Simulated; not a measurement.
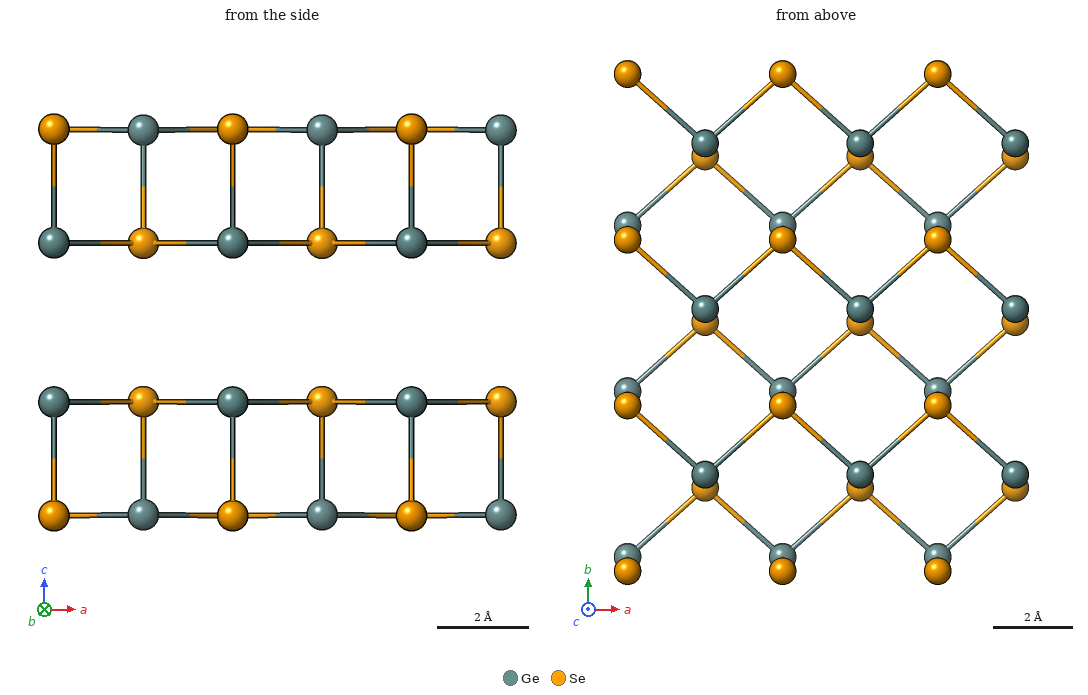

A ball-and-stick picture of a periodic slab, seen from the side and from above. The surface normal points up in side views; the vacuum is left out. 3×3 cells are drawn in the plane, with atoms at the edges repeated.

The cell holds 4 Ge, 4 Se.

Q: Give the termination of both faces.

A: The top face ends in Ge and Se, the bottom face in Ge and Se. The two faces are alike.

Q: What height do the atoms span?

A: About 9 Å from the lowest to the highest atom.

Q: Give the sequence of planes from the top.

A: Four planes: GeSe / GeSe / GeSe / GeSe.

Its origin is a structure based on an entry of the Crystallography Open Database, from which, or from its relaxed cell, a slab was cut. The atoms were relaxed in a fixed cell with DFT PBE+D3(BJ), scalar-relativistic, plane waves, PAW.

Run time: the PBE+D3(BJ) relaxation behind this (8 atoms in its input) took 88 s of wall time on 4 threads of Intel Xeon 6975P-C (Granite Rapids), with a peak memory of 2.5 GiB. The host was shared with other jobs. The program was a development build.
